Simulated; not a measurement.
**Geometry relaxation, with input and output: Mg8CuO8 (charge +1) (part 1 of 2)**

Mg8CuO8 (defect cell, 17 atoms in the cell, total charge +1), computed with DFT PBE-D3(BJ), scalar-relativistic, plane waves, PAW, PAW set soft_1, no spin polarisation.

The structure derives from an entry of the Crystallography Open Database. It belongs to a series of runs on one base structure; here: end point A relaxed.

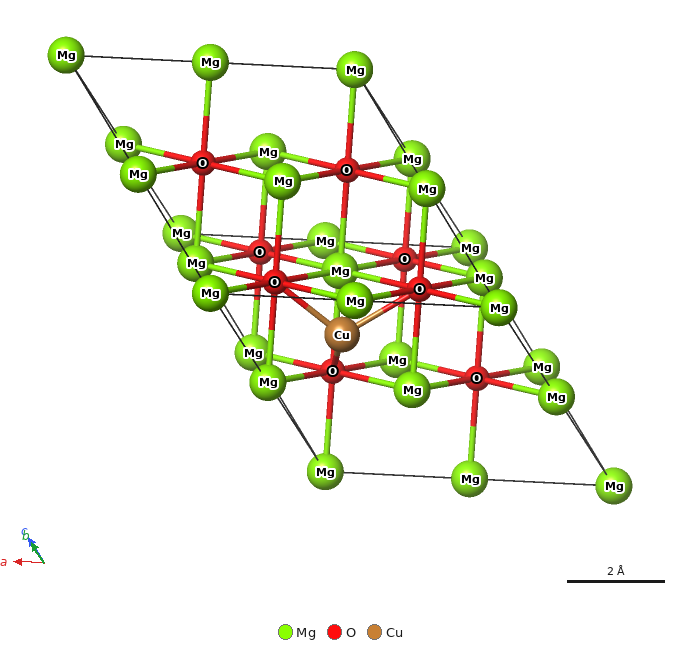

Figure 1. The structure as given in the input (ball-and-stick view of the cell of the calculation, seen at an oblique angle). An atom can appear more than once, as a periodic image.

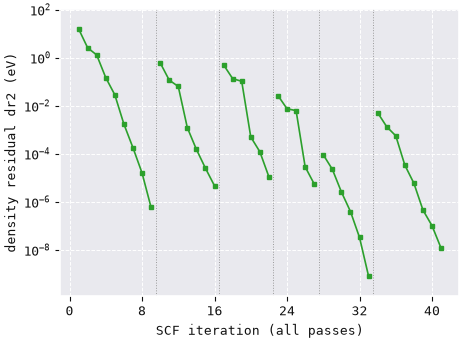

Figure 2. Convergence of the self-consistent field: density residual dr2 against the SCF iteration. The dotted lines part the SCF passes of the relaxation: geometry steps, rejected trials and re-solves on a re-selected basis. The 6 passes take 5 to 9 iterations each, 41 in all.

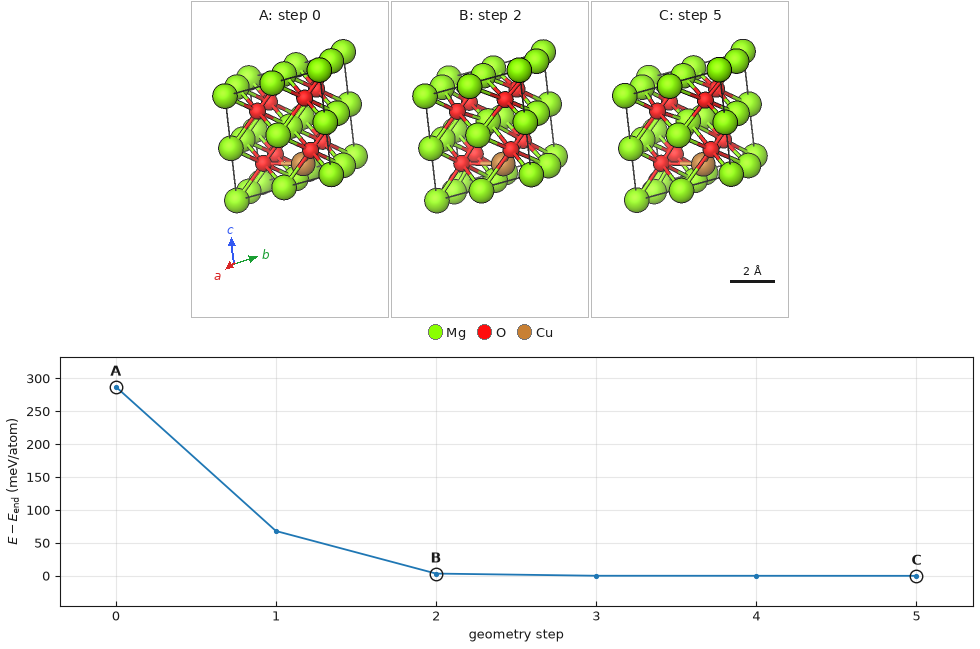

Figure 3. Frames of the relaxation (ball-and-stick view of the cell of the calculation (origin shifted), seen slightly off an axis) above the curves, on which the letters mark them (the first geometry is step 0 here and step 1 in the log).

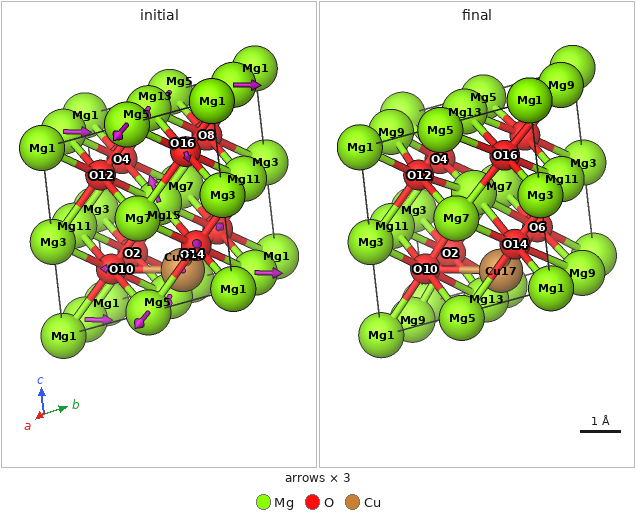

Figure 4. Before (left) and after (right) the relaxation, at one scale (ball-and-stick view of the cell of the calculation (origin shifted), seen slightly off an axis). The pink arrows give the displacements, magnified 3 times. The largest moves, 0.25 Å, are those of Mg5, Mg9 and Mg15. Largest moves by element: Mg 0.25 Å, O 0.10 Å, Cu 0.04 Å. The cell stays as it was. Among the contacts that change: Mg5–O10 2.141 → 2.345 Å, Mg13–O16 2.141 → 2.344 Å, O14–Cu17 1.814 → 1.954 Å, Mg5–O8 2.141 → 2.008 Å. Among the angles that change: O2–Mg13–O16 180.0° → 171.3°, Mg5–O2–Mg9 90.0° → 81.6°, O2–Mg13–O8 90.0° → 97.8°. The energy falls by 287 meV per atom in 5 geometry steps. Largest force component: 5.9 eV/Å at the start, 0.0017 eV/Å at the end. (Atoms are counted from 1 in the order of the input.)

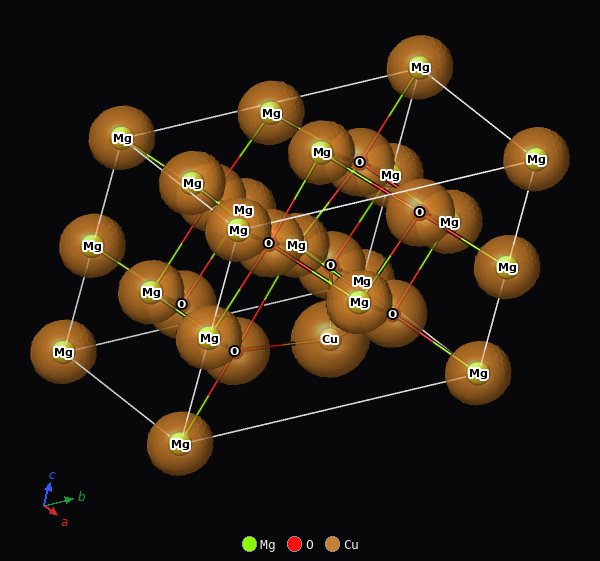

Figure 5. Isosurface of the valence pseudo-density at 1.5 e/Å³ (orange), seen slightly off an axis. Sticks mark near contacts. The outline is the calculation cell. At this value the density breaks into separate islands; it holds about 70 % of the electrons treated as valence (semicore included). It is pinched off along the Cu–O (1.95 Å), Mg–O (2.01 Å), Mg–O (2.07 Å) and Mg–O (2.15 Å) contacts. On the grid the lowest density along these lines, outside the cores, is 0.64 e/Å³ (Cu–O, 1.95 Å), 0.35 e/Å³ (Mg–O, 2.01 Å), 0.29 e/Å³ (Mg–O, 2.07 Å) and 0.24 e/Å³ (Mg–O, 2.15 Å). The fields are those of the smooth PAW valence density.

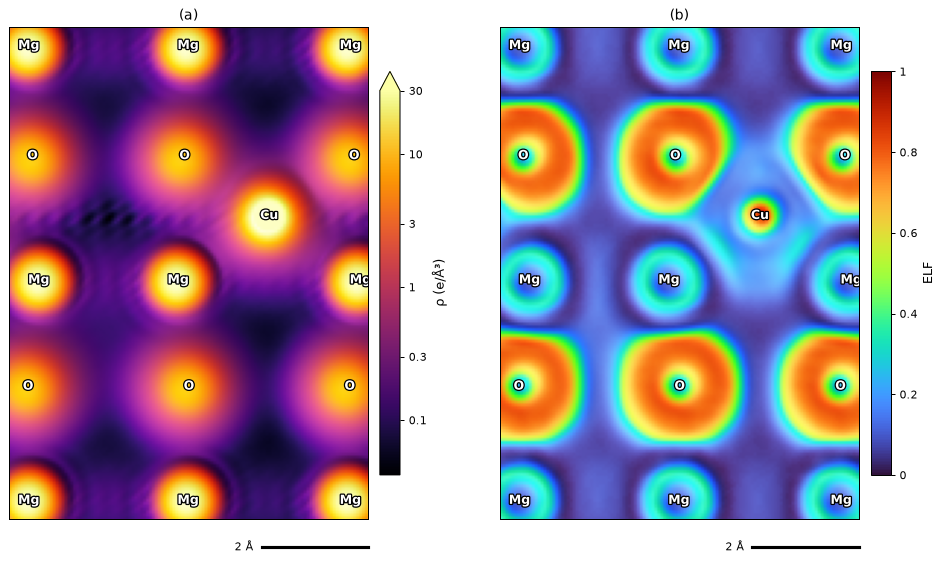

Figure 6. (a) valence pseudo-density; (b) ELF on the (101̄) plane of the calculation cell. Atoms in the plane: Mg, O and Cu. Cu–O (1.95 Å): ρ is about 0.64 e/Å³ halfway; the ELF is about 0.20 at the midpoint. Mg–O (2.01 Å): the density is about 0.42 e/Å³ at the midpoint; the ELF is about 0.35 at the midpoint. Mg–O (2.07 Å): ρ is about 0.35 e/Å³ halfway; the ELF is about 0.35 at the midpoint. Away from the nuclei the density in this plane falls to 0.04 e/Å³ at its lowest. The strong features right at Cu lie inside the PAW spheres (semicore, d or f shells) and say nothing about bonding.

These pictures come from the run below.

The input
```yaml
crystal:
  lattice:
    - [0.0, 4.282, 4.282]
    - [4.282, 0.0, 4.282]
    - [4.282, 4.282, 0.0]
  atoms:
    - { symbol: Mg, position: [0.0, 0.0, 0.0] }
    - { symbol: O, position: [0.25, 0.25, 0.25] }
    - { symbol: Mg, position: [0.0, 0.0, 0.5] }
    - { symbol: O, position: [0.25, 0.25, 0.75] }
    - { symbol: Mg, position: [0.0, 0.5, 0.0] }
    - { symbol: O, position: [0.25, 0.75, 0.25] }
    - { symbol: Mg, position: [0.0, 0.5, 0.5] }
    - { symbol: O, position: [0.25, 0.75, 0.75] }
    - { symbol: Mg, position: [0.5, 0.0, 0.0] }
    - { symbol: O, position: [0.75, 0.25, 0.25] }
    - { symbol: Mg, position: [0.5, 0.0, 0.5] }
    - { symbol: O, position: [0.75, 0.25, 0.75] }
    - { symbol: Mg, position: [0.5, 0.5, 0.0] }
    - { symbol: O, position: [0.75, 0.75, 0.25] }
    - { symbol: Mg, position: [0.5, 0.5, 0.5] }
    - { symbol: O, position: [0.75, 0.75, 0.75] }
    - { symbol: Cu, position: [0.6279878, 0.625216, 0.1299514] }
total_charge: 1
basis:
  ecutwfc: 420.0
kpoints:
  mp_grid: { grid: [3, 3, 3] }
hamiltonian:
  xc: pbe
  dispersion: d3bj
  pseudopotentials: { kind: paw, paw: { folder: soft_1 } }
scf:
  occupations: { method: gaussian, width: 0.02 }
  lower_state_search: "off"
relax:
  f_tol: 0.03
  max_steps: 60
  adjacent_minimum: "off"
output:
  write_density: true
  write_potential: true
  elf: true
  volumetric_format: npy
```

Launch command:
```bash
dft run input.yaml --threads 2 --pin off --max-ram 5120MiB --backend cpu --events-out ev --progress --plain --runs-dir out
```

What the program printed
```
Engine: dft, x86_64-unknown-linux-gnu
Pseudopotentials: kind: paw
Pseudopotential: Mg, paw, valence charge 10, recommended cutoff 420 eV (normal), [file]
Pseudopotential: O, paw, valence charge 6, recommended cutoff 420 eV (normal), [file]
Pseudopotential: Cu, paw, valence charge 19, recommended cutoff 420 eV (normal), [file]
Functional definition: PBE
  parameter kappa = 0.804
  parameter beta = 0.06672455060314922
  exchange = pbe_x(kappa = kappa, mu = beta*pi^2/3)
  correlation = pbe_c(beta = beta)
Crystal: 17 atoms, lattice volume = 157.025 Å³
Basis set: ecut = 420 eV, 3119 PW (Γ), exchange–correlation on 90×90×90 points (8 copies of the dense FFT grid, shifted against one another)
Bands: 90, of which v1, the nominal top of the filled ones, is band 73 counted from 1 (72 counted from 0)
Symmetry: 1 space group operations
Space group: P1 (ITA 1), of the structure as read, at distance tolerance 5.4e-5 Å
k-points: 14 of 27 (time reversal used)
Non-local potential: Mg, projectors of the file, l = 0: 3, l = 1: 2, l = 2: 1
Non-local potential: O, projectors of the file, l = 0: 2, l = 1: 2, l = 2: 1
Non-local potential: Cu, projectors of the file, l = 0: 3, l = 1: 2, l = 2: 3, l = 3: 1
PAW form: soft (Blöchl's): semilocal exchange-correlation on the pseudo side does not see the compensation charge
PAW one-centre angular grid: Mg, 110 points (default); XC on 64 Gauss nodes
PAW one-centre angular grid: O, 110 points (default); XC on 64 Gauss nodes
PAW one-centre angular grid: Cu, 590 points (default); XC on 64 Gauss nodes
Initial density: superposition of atomic densities (chi_scale 0.1, normalization cell, long waves kept (reshape's long-wave potential 0.08 eV rms))
Initial wavefunctions: pseudopotential atomic-orbital guess
Functional: x = pbe(κ = 0.804, μ = 0.2195149727645171), c = pbe(β = 0.06672455060314922)
SCF iter   1: F=—  HF=-26586.165074 eV  |F-HF|=—  |Δ(HF+E_count)|=         —  Δρ=1.20e-1  dr2=1.61e1  ethr=3.10e-3  ⟨swp⟩=6.0  Hψ=4741  notcnv=0
preconditioner: auto → Resta (q_TF=auto, 2.695 Å⁻¹)  ε∞=3.7  [insulator: Δε(μ)=2.893 eV  Ē_g=15.595 eV  σ=0.020 eV  W_gap=1.00  n_scr=58 (ndim 8)  ℏωp=25.5 eV  f_vac=0.000  D(μ)=0.00/eV (n_scr^D=0)  ε∞_Penn≈3.7]
SCF iter   2: F=—  HF=-26583.021183 eV  |F-HF|=—  |Δ(HF+E_count)|=    3.14e0  Δρ=4.85e-2  dr2=2.61e0  ethr=3.10e-3  ⟨swp⟩=3.0  Hψ=2752  notcnv=0  defer=156
SCF iter   3: F=—  HF=-26582.570296 eV  |F-HF|=—  |Δ(HF+E_count)|=   4.51e-1  Δρ=2.97e-2  dr2=1.31e0  ethr=1.79e-3  ⟨swp⟩=2.0  Hψ=2560  notcnv=0  defer=156
SCF iter   4: F=—  HF=-26582.509879 eV  |F-HF|=—  |Δ(HF+E_count)|=   6.04e-2  Δρ=1.26e-2  dr2=1.49e-1  ethr=8.99e-4  ⟨swp⟩=3.2  Hψ=2150  notcnv=0  defer=156
SCF iter   5: F=—  HF=-26582.556678 eV  |F-HF|=—  |Δ(HF+E_count)|=   4.68e-2  Δρ=5.60e-3  dr2=2.87e-2  ethr=1.02e-4  ⟨swp⟩=2.1  Hψ=2569  notcnv=0  defer=153
SCF iter   6: F=—  HF=-26582.549167 eV  |F-HF|=—  |Δ(HF+E_count)|=   7.51e-3  Δρ=1.51e-3  dr2=1.74e-3  ethr=1.97e-5  ⟨swp⟩=2.0  Hψ=2214  notcnv=0  defer=153
SCF iter   7: F=—  HF=-26582.550166 eV  |F-HF|=—  |Δ(HF+E_count)|=   9.99e-4  Δρ=4.53e-4  dr2=1.81e-4  ethr=1.19e-6  ⟨swp⟩=2.0  Hψ=2211  notcnv=0  defer=153
SCF iter   8: F=—  HF=-26582.550213 eV  |F-HF|=—  |Δ(HF+E_count)|=   4.66e-5  Δρ=1.30e-4  dr2=1.62e-5  ethr=1.54e-8  ⟨swp⟩=8.0  Hψ=8743  notcnv=0
SCF iter   9: F=-26582.550212 eV  HF=-26582.550213 eV  |F-HF|=4.93e-7  |Δ(HF+E_count)|=   8.71e-8  Δρ=1.52e-5  dr2=5.93e-7  ethr=1.11e-8  ⟨swp⟩=9.0  Hψ=10046  notcnv=0
SCF 1 converged in 9 iterations: F = -26582.550212 eV  dr2 = 5.93e-7
  greatest PAW one-centre occupation: 1.001 electrons in one spin orbital (limit 2), on the Cu atom at site 16 (counted from 0), in its partial waves of l = 1
relax step   1: F+E_penalty+E_count = -26582.55021218 eV  Δ(F+E_penalty+E_count) = +0.000e0 eV  max|allowed force component| = 5.890e0 eV/Å  Δτ_max = 0.0000 Å  (9 SCF iters, dr2 threshold 2.25e-5 eV, accepted)
Initial density: handed on by an earlier stage of this run
Initial wavefunctions: those handed on with the density
iter 1 solved again at ethr=4.28e-4 eV; its pass at ethr=3.10e-3 eV (dr2=6.25e-1 eV) is discarded
SCF iter   1: F=—  HF=-26586.379650 eV  |F-HF|=—  |Δ(HF+E_count)|=         —  Δρ=2.43e-2  dr2=6.24e-1  ethr=4.28e-4  ⟨swp⟩=1.0  Hψ=5181  notcnv=0  defer=47
preconditioner: auto → Resta (q_TF=auto, 2.695 Å⁻¹)  ε∞=3.9  [insulator: Δε(μ)=2.096 eV  Ē_g=14.858 eV  σ=0.020 eV  W_gap=1.00  n_scr=58 (ndim 8)  ℏωp=25.5 eV  f_vac=0.000  D(μ)=0.00/eV (n_scr^D=0)  ε∞_Penn≈3.9]
SCF iter   2: F=—  HF=-26586.303070 eV  |F-HF|=—  |Δ(HF+E_count)|=   7.66e-2  Δρ=1.04e-2  dr2=1.18e-1  ethr=4.27e-4  ⟨swp⟩=2.0  Hψ=2100  notcnv=0  defer=47
SCF iter   3: F=—  HF=-26586.289105 eV  |F-HF|=—  |Δ(HF+E_count)|=   1.40e-2  Δρ=7.59e-3  dr2=6.40e-2  ethr=8.11e-5  ⟨swp⟩=2.1  Hψ=2570  notcnv=0  defer=147
SCF iter   4: F=—  HF=-26586.277020 eV  |F-HF|=—  |Δ(HF+E_count)|=   1.21e-2  Δρ=8.94e-4  dr2=1.23e-3  ethr=4.38e-5  ⟨swp⟩=2.1  Hψ=2101  notcnv=0  defer=147
SCF iter   5: F=—  HF=-26586.277256 eV  |F-HF|=—  |Δ(HF+E_count)|=   2.37e-4  Δρ=2.53e-4  dr2=1.54e-4  ethr=8.39e-7  ⟨swp⟩=2.0  Hψ=2329  notcnv=0  defer=147
SCF iter   6: F=—  HF=-26586.277187 eV  |F-HF|=—  |Δ(HF+E_count)|=   6.90e-5  Δρ=1.66e-4  dr2=2.53e-5  ethr=6.85e-8  ⟨swp⟩=7.5  Hψ=9264  notcnv=0
SCF iter   7: F=-26586.277186 eV  HF=-26586.277188 eV  |F-HF|=1.77e-6  |Δ(HF+E_count)|=   1.14e-6  Δρ=4.79e-5  dr2=4.68e-6  ethr=1.74e-8  ⟨swp⟩=9.7  Hψ=10244  notcnv=0
SCF 2 converged in 7 iterations: F = -26586.277186 eV  dr2 = 4.68e-6
  greatest PAW one-centre occupation: 1.000 electrons in one spin orbital (limit 2), on the Cu atom at site 16 (counted from 0), in its partial waves of l = 0
relax step   2: F+E_penalty+E_count = -26586.27718645 eV  Δ(F+E_penalty+E_count) = -3.727e0 eV  max|allowed force component| = 2.385e0 eV/Å  Δτ_max = 0.1390 Å  (7 SCF iters, dr2 threshold 1.00e-4 eV, accepted)
SCF iter   1: F=—  HF=-26587.512046 eV  |F-HF|=—  |Δ(HF+E_count)|=         —  Δρ=1.78e-2  dr2=5.08e-1  ethr=3.07e-3  ⟨swp⟩=5.4  Hψ=2907  notcnv=0  defer=57
preconditioner: auto → Resta (q_TF=auto, 2.695 Å⁻¹)  ε∞=4.0  [insulator: Δε(μ)=1.942 eV  Ē_g=14.736 eV  σ=0.020 eV  W_gap=1.00  n_scr=58 (ndim 8)  ℏωp=25.5 eV  f_vac=0.000  D(μ)=0.00/eV (n_scr^D=0)  ε∞_Penn≈4.0]
SCF iter   2: F=—  HF=-26587.419409 eV  |F-HF|=—  |Δ(HF+E_count)|=   9.26e-2  Δρ=9.75e-3  dr2=1.36e-1  ethr=3.48e-4  ⟨swp⟩=2.6  Hψ=1955  notcnv=0  defer=147
SCF iter   3: F=—  HF=-26587.403890 eV  |F-HF|=—  |Δ(HF+E_count)|=   1.55e-2  Δρ=9.93e-3  dr2=1.05e-1  ethr=9.30e-5  ⟨swp⟩=2.5  Hψ=2237  notcnv=0  defer=147
SCF iter   4: F=—  HF=-26587.376768 eV  |F-HF|=—  |Δ(HF+E_count)|=   2.71e-2  Δρ=8.68e-4  dr2=5.06e-4  ethr=7.22e-5  ⟨swp⟩=2.3  Hψ=2576  notcnv=0  defer=147
SCF iter   5: F=—  HF=-26587.377119 eV  |F-HF|=—  |Δ(HF+E_count)|=   3.51e-4  Δρ=3.87e-4  dr2=1.23e-4  ethr=3.47e-7  ⟨swp⟩=2.0  Hψ=1967  notcnv=0  defer=147
SCF iter   6: F=-26587.377179 eV  HF=-26587.377187 eV  |F-HF|=8.00e-6  |Δ(HF+E_count)|=   6.75e-5  Δρ=9.12e-5  dr2=1.11e-5  ethr=6.85e-8  ⟨swp⟩=7.9  Hψ=8964  notcnv=0
SCF 3 converged in 6 iterations: F = -26587.377179 eV  dr2 = 1.11e-5
relax step   3: F+E_penalty+E_count = -26587.37717869 eV  Δ(F+E_penalty+E_count) = -1.100e0 eV  max|allowed force component| = 3.995e-1 eV/Å  Δτ_max = 0.1151 Å  (6 SCF iters, dr2 threshold 1.00e-4 eV, accepted)
SCF iter   1: F=—  HF=-26587.441244 eV  |F-HF|=—  |Δ(HF+E_count)|=         —  Δρ=3.70e-3  dr2=2.68e-2  ethr=2.64e-4  ⟨swp⟩=3.3  Hψ=2168  notcnv=0  defer=147
preconditioner: auto → Resta (q_TF=auto, 2.695 Å⁻¹)  ε∞=4.0  [insulator: Δε(μ)=2.374 eV  Ē_g=14.784 eV  σ=0.020 eV  W_gap=1.00  n_scr=58 (ndim 8)  ℏωp=25.5 eV  f_vac=0.000  D(μ)=0.00/eV (n_scr^D=0)  ε∞_Penn≈4.0]
SCF iter   2: F=—  HF=-26587.435368 eV  |F-HF|=—  |Δ(HF+E_count)|=   5.88e-3  Δρ=2.10e-3  dr2=7.56e-3  ethr=1.84e-5  ⟨swp⟩=2.0  Hψ=1582  notcnv=0  defer=147
SCF iter   3: F=—  HF=-26587.435392 eV  |F-HF|=—  |Δ(HF+E_count)|=   2.44e-5  Δρ=2.68e-3  dr2=6.33e-3  ethr=5.18e-6  ⟨swp⟩=2.0  Hψ=2226  notcnv=0  defer=147
SCF iter   4: F=—  HF=-26587.433398 eV  |F-HF|=—  |Δ(HF+E_count)|=   1.99e-3  Δρ=1.93e-4  dr2=2.90e-5  ethr=4.34e-6  ⟨swp⟩=2.0  Hψ=2226  notcnv=0  defer=147
SCF iter   5: F=-26587.433403 eV  HF=-26587.433407 eV  |F-HF|=4.07e-6  |Δ(HF+E_count)|=   8.69e-6  Δρ=7.32e-5  dr2=5.57e-6  ethr=6.83e-9  ⟨swp⟩=9.9  Hψ=10137  notcnv=0
SCF 4 converged in 5 iterations: F = -26587.433403 eV  dr2 = 5.57e-6
relax step   4: F+E_penalty+E_count = -26587.43340277 eV  Δ(F+E_penalty+E_count) = -5.622e-2 eV  max|allowed force component| = 1.060e-1 eV/Å  Δτ_max = 0.0230 Å  (5 SCF iters, dr2 threshold 9.97e-6 eV, accepted)
SCF iter   1: F=—  HF=-26587.434066 eV  |F-HF|=—  |Δ(HF+E_count)|=         —  Δρ=3.49e-4  dr2=9.19e-5  ethr=2.05e-6  ⟨swp⟩=2.0  Hψ=2136  notcnv=0  defer=147
preconditioner: auto → Resta (q_TF=auto, 2.695 Å⁻¹)  ε∞=4.0  [insulator: Δε(μ)=2.417 eV  Ē_g=14.787 eV  σ=0.020 eV  W_gap=1.00  n_scr=58 (ndim 8)  ℏωp=25.5 eV  f_vac=0.000  D(μ)=0.00/eV (n_scr^D=0)  ε∞_Penn≈4.0]
SCF iter   2: F=—  HF=-26587.434159 eV  |F-HF|=—  |Δ(HF+E_count)|=   9.31e-5  Δρ=1.75e-4  dr2=2.28e-5  ethr=6.30e-8  ⟨swp⟩=2.0  Hψ=1509  notcnv=0  defer=147
SCF iter   3: F=—  HF=-26587.434157 eV  |F-HF|=—  |Δ(HF+E_count)|=   1.77e-6  Δρ=5.47e-5  dr2=2.60e-6  ethr=1.56e-8  ⟨swp⟩=2.0  Hψ=2009  notcnv=0  defer=147
SCF iter   4: F=—  HF=-26587.434157 eV  |F-HF|=—  |Δ(HF+E_count)|=   6.93e-7  Δρ=2.10e-5  dr2=3.99e-7  ethr=1.78e-9  ⟨swp⟩=2.0  Hψ=2135  notcnv=0  defer=147
iter 5 did not close the SCF: its close was put off for the readings that it lacked (scf_convergence_deferred on its scf_iter line)
SCF iter   5: F=-26587.434157 eV  HF=-26587.434157 eV  |F-HF|=5.85e-9  |Δ(HF+E_count)|=   3.89e-9  Δρ=4.93e-6  dr2=3.31e-8  ethr=2.73e-10  ⟨swp⟩=2.0  Hψ=2135  notcnv=0  defer=147
SCF iter   6: F=-26587.434157 eV  HF=-26587.434157 eV  |F-HF|=3.64e-11  |Δ(HF+E_count)|=   2.68e-9  Δρ=6.55e-7  dr2=8.06e-10  ethr=2.26e-11  ⟨swp⟩=6.0  Hψ=7210  notcnv=0
SCF 5 converged in 6 iterations: F = -26587.434157 eV  dr2 = 8.06e-10
relax step   5: F+E_penalty+E_count = -26587.43415678 eV  Δ(F+E_penalty+E_count) = -7.540e-4 eV  max|allowed force component| = 7.074e-2 eV/Å  Δτ_max = 0.0031 Å  (6 SCF iters, accepted)
```

Cost: the PBE-D3(BJ) relaxation behind this (17 atoms in its input) took 43 s of wall time on 2 threads of Intel Xeon 6975P-C (Granite Rapids), with a peak memory of 0.66 GiB. The host was shared, and the program was a development build.
